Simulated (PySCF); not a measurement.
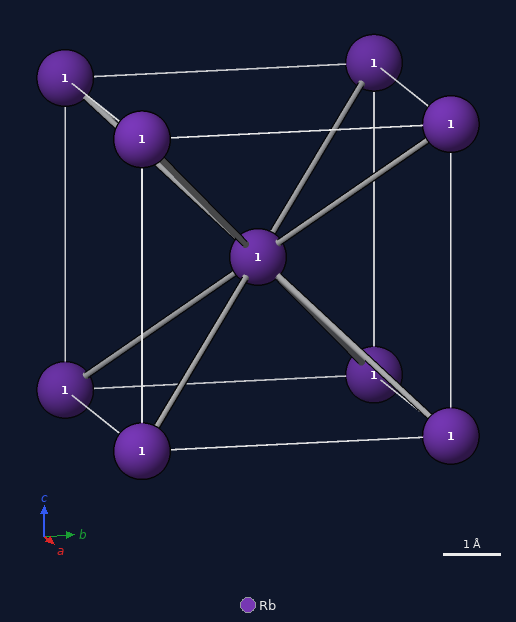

*The structure as given in the input (ball-and-stick view of the cell 2 times as large as that of the calculation, set on its symmetry axes, seen slightly off an axis; atoms are numbered from 1 in the order of the input).*

Near neighbours in the crystal (not all of them lie inside the picture): Rb has 8 Rb at 4.85 Å.

**Charges calculation of Rb**

Rb (Im-3m, 1 atom in the cell), computed with Kohn-Sham DFT of a periodic cell in Gaussian orbitals, PBE0, DZVP-MOLOPT-HYB/GTH-HYB (UZH), no spin polarisation (PySCF 2.14.0).

The structure derives from an entry of the Crystallography Open Database.

### Log
```
UserWarning: Electron number 9 and spin 0 are not consistent in cell

  warnings.warn('Electron number %d and spin %d are not consistent '
Discarded 0 diffused primitive functions, 0 contracted functions

******** <class 'pyscf.pbc.scf.smearing.SmearingKRKS'> ********
method = SmearingKRKS
initial guess = minao
damping factor = 0
level_shift factor = 0
DIIS = <class 'pyscf.scf.diis.CDIIS'>
diis_start_cycle = 1
diis_space = 8
diis_damp = 0
SCF conv_tol = 1e-07
SCF conv_tol_grad = None
SCF max_cycles = 60
direct_scf = True
direct_scf_tol = 1e-13

******** PBC SCF flags ********
N kpts = 8
Exchange divergence treatment (exxdiv) = ewald
    madelung (= occupied orbital energy shift) = 0.17179298900069356
    Total energy shift due to Ewald probe charge = -1/2 * Nelec*madelung = -0.773068450503
Smearing method = fermi
DF object = <pyscf.pbc.df.df.GDF object>
XC functionals = pbe0
small_rho_cutoff = 0
radial grids:
    Treutler-Ahlrichs [JCP 102, 346 (1995); DOI:10.1063/1.469408] (M4) radial grids

becke partition: Becke, JCP 88, 2547 (1988); DOI:10.1063/1.454033
pruning grids: <function nwchem_prune>
grids dens level: 3
symmetrized grids: False
atomic radii adjust function: <function treutler_atomic_radii_adjust>
Set gradient conv threshold to 0.000316228

******** <class 'pyscf.pbc.df.rsdf_builder._RSNucBuilder'> ********
mesh = [15 15 15] (3375 PWs)
ke_cutoff = 11.495175066619392
omega = 0.42904778418749306
exclude_d_aux = False
exclude_dd_block = True
j2c_eig_always = False
has_long_range = True
tot grids = 21014
cell vol = 594.146381  sum(weights) = 594.202383
nelec by numeric integration = 9.000117577372444
init E= -24.0780925678743
    sigma = 0.00183747  Optimized mu = 0.0961972240189  entropy = 1.03973835073
nelec by numeric integration = 9.000079252942161
    Total E(T) = -24.0574752020475  Free energy = -24.0593856900749  E0 = -24.0584304460612
cycle= 1 E= -24.0574752020475  delta_E= 0.0206  |g|= 0.106  |ddm|= 1.97
    sigma = 0.00183747  Optimized mu = 0.0954709079617  entropy = 1.03972084846
nelec by numeric integration = 9.000081946924505
    Total E(T) = -24.0594694337745  Free energy = -24.0613798896419  E0 = -24.0604246617082
cycle= 2 E= -24.0594694337745  delta_E= -0.00199  |g|= 0.0312  |ddm|= 1.37
    sigma = 0.00183747  Optimized mu = 0.093922316375  entropy = 1.03972023658
nelec by numeric integration = 9.000081184118034
    Total E(T) = -24.0596271824889  Free energy = -24.061537637232  E0 = -24.0605824098605
cycle= 3 E= -24.0596271824889  delta_E= -0.000158  |g|= 0.000364  |ddm|= 0.278
    sigma = 0.00183747  Optimized mu = 0.0939139693105  entropy = 1.03969927921
nelec by numeric integration = 9.000081175985557
    Total E(T) = -24.0596274182831  Free energy = -24.0615378345177  E0 = -24.0605826264004
cycle= 4 E= -24.0596274182831  delta_E= -2.36e-07  |g|= 5.21e-05  |ddm|= 0.0112
    sigma = 0.00183747  Optimized mu = 0.0939134328572  entropy = 1.03912828248
nelec by numeric integration = 9.000081190341882
    Total E(T) = -24.0596333353328  Free energy = -24.061542702378  E0 = -24.0605880188554
cycle= 5 E= -24.0596333353328  delta_E= -5.92e-06  |g|= 0.000268  |ddm|= 0.0556
    sigma = 0.00183747  Optimized mu = 0.0939132709376  entropy = 1.03972084324
nelec by numeric integration = 9.00008117232458
    Total E(T) = -24.059627194441  Free energy = -24.0615376502989  E0 = -24.0605824223699
cycle= 6 E= -24.059627194441  delta_E= 6.14e-06  |g|= 2.6e-07  |ddm|= 0.0688
    sigma = 0.00183747  Optimized mu = 0.0939133612593  entropy = 1.03972084326
nelec by numeric integration = 9.000081172313948
    Total E(T) = -24.0596271944405  Free energy = -24.0615376502984  E0 = -24.0605824223694
cycle= 7 E= -24.0596271944405  delta_E= 5.12e-13  |g|= 4.36e-08  |ddm|= 1.31e-05
    sigma = 0.00183747  Optimized mu = 0.0939133588347  entropy = 1.03972084282
```

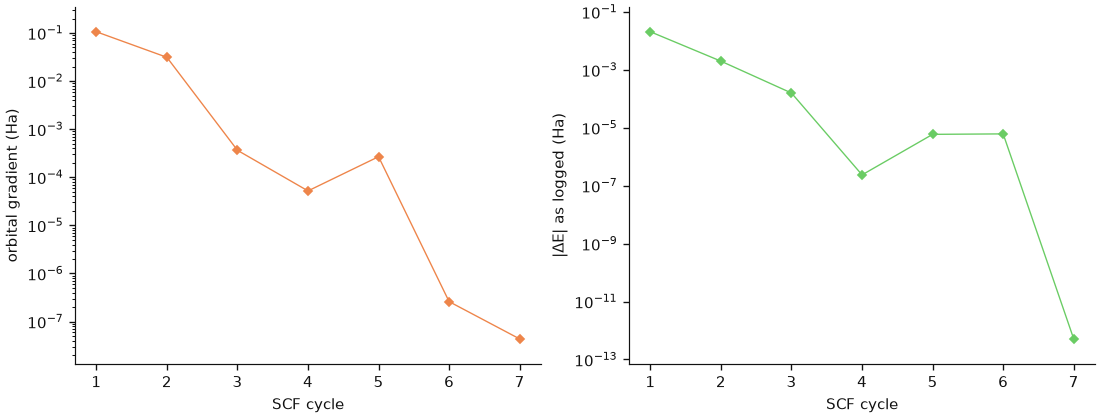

*Convergence of the self-consistent field: orbital gradient and size of the energy change against the SCF cycle.*

The residual comes down, with one marked jump up, by a factor of about 5, at step 5.

```
nelec by numeric integration = 9.000081172329944
    Total E(T) = -24.0596271944469  Free energy = -24.0615376503039  E0 = -24.0605824223754
Extra cycle  E= -24.0596271944469  delta_E= -6.34e-12  |g|= 2.85e-07  |ddm|= 6.02e-05
converged SCF energy = -24.0596271944469
levels (eV)
k  0.0000  0.0000  0.0000   -29.549 -12.401 -12.401 -12.401 -0.425 7.616 7.616 7.616 8.843 8.843
k  0.0000  0.0000  0.5000   -29.543 -12.522 -12.439 -12.401 2.556 3.550 6.397 8.382 9.255 9.905
k  0.0000  0.5000  0.0000   -29.543 -12.522 -12.439 -12.401 2.556 3.550 6.397 8.382 9.255 9.905
k  0.0000  0.5000  0.5000   -29.543 -12.522 -12.439 -12.401 2.556 3.550 6.397 8.382 9.255 9.905
k  0.5000 -0.0000 -0.0000   -29.543 -12.522 -12.439 -12.401 2.556 3.550 6.397 8.382 9.255 9.905
k  0.5000 -0.0000  0.5000   -29.543 -12.522 -12.439 -12.401 2.556 3.550 6.397 8.382 9.255 9.905
k  0.5000  0.5000 -0.0000   -29.543 -12.522 -12.439 -12.401 2.556 3.550 6.397 8.382 9.255 9.905
k  0.5000  0.5000  0.5000   -29.539 -12.486 -12.486 -12.486 4.907 4.907 6.365 6.365 6.365 8.947
Mulliken charges [-0.]
 ** Mulliken pop on meta-lowdin orthogonal AOs **
 ** Mulliken pop  **
pop of  0 Rb 4s           1.99374
pop of  0 Rb 5s           0.97201
pop of  0 Rb 6s           0.00628
pop of  0 Rb 4px          1.84543
pop of  0 Rb 4py          1.86170
pop of  0 Rb 4pz          1.86170
pop of  0 Rb 5px          0.02514
pop of  0 Rb 5py          0.20301
pop of  0 Rb 5pz          0.20301
pop of  0 Rb 4dxy         0.00590
pop of  0 Rb 4dyz         0.00513
pop of  0 Rb 4dz^2        0.00590
pop of  0 Rb 4dxz         0.00513
pop of  0 Rb 4dx2-y2      0.00590
 ** Mulliken atomic charges  **
charge of    0Rb =     -0.00000
```

The run was set up as follows.

### The input
```python
import json
import numpy as np
from pyscf.pbc import gto, scf, dft, df

cell = gto.Cell()
cell.basis = 'DZVP-MOLOPT-HYB-GTH-q9'
cell.pseudo = 'GTH-HYB-q9'
cell.fromfile('Rb.xyz')
cell.ke_cutoff = 204  # hartree
cell.exp_to_discard = 0.02
cell.precision = 1e-08
cell.max_memory = 5040  # MB
cell.verbose = 4
cell.build()

res = {}
kpts = cell.make_kpts([2, 2, 2])
mf = dft.KRKS(cell, kpts, xc='pbe0', exxdiv='ewald')
mf = mf.density_fit()
mf.with_df._cderi = 'cderi.h5'  # three-centre integrals saved by an earlier run on this cell, basis and mesh
mf = mf.smearing(sigma=0.00183747, method='fermi')  # hartree
mf.conv_tol = 1e-07
mf.max_cycle = 60

mf.kernel()
res.update(converged=bool(mf.converged), e_tot=mf.e_tot, nelec=cell.nelectron, nao=cell.nao, mesh=list(map(int, cell.mesh)), a=cell.lattice_vectors().tolist(), coords=cell.atom_coords().tolist(),
           mo_energy=[np.real(x).tolist() for x in mf.mo_energy], mo_occ=[np.real(x).tolist() for x in mf.mo_occ])
res.update(e_free=mf.e_free, e_zero=mf.e_zero)
res.update(kpts=cell.get_scaled_kpts(kpts).tolist())
res['parts'] = {k: float(np.real(v)) for k, v in mf.scf_summary.items() if np.isscalar(v)}
json.dump(res, open('results.json', 'w'))
if not mf.converged:
    raise SystemExit('SCF not converged')

print('levels (eV)')
for i, kp in enumerate(res['kpts'][:40]):
    print('k %7.4f %7.4f %7.4f  ' % tuple(kp), ' '.join('%.3f' % (x * 27.211386) for x in res['mo_energy'][i][:10]))

# Mulliken populations
dm, s = np.asarray(mf.make_rdm1()), np.asarray(mf.get_ovlp())
sites = cell.aoslice_by_atom()[:, 2:]
tot = np.einsum('kij,kji->i', dm, s).real / len(kpts)
res['mulliken'] = [cell.atom_charge(i) - tot[a0:a1].sum() for i, (a0, a1) in enumerate(sites)]
print('Mulliken charges', np.round(res['mulliken'], 5))
res['meta_lowdin'] = mf.mulliken_meta()[1].tolist()
res['done'] = True
json.dump(res, open('results.json', 'w'))
```

### File Rb.xyz
```
1
Lattice="-2.8025000000 2.8025000000 2.8025000000 2.8025000000 -2.8025000000 2.8025000000 2.8025000000 2.8025000000 -2.8025000000" Properties=species:S:1:pos:R:3 pbc="T T T"
Rb     0.0000000000      0.0000000000      0.0000000000
```

Launch command:
```bash
OMP_NUM_THREADS=4 python -u run.py > log
```

### Results in brief

- outcome: converged
- space group (tolerance 0.01 Å): Im-3m (229)
- electrons treated: 9
- free energy: −654.7478 eV
- total energy: −654.6958 eV
- Fermi energy: 2.556 eV
- gap on the k-point mesh: none (metallic)
- hardware: 4 threads of Intel Xeon @ 2.50GHz (Skylake/Cascade Lake), 189 GiB of memory available, shared host
- wall time: 32 s (CPU time 98 s)
- peak memory: 0.28 GiB

### Notes

Points of doubt noted for this run: coarse mesh. The k-point mesh is coarse for a cell of this size, so the results may not be converged.
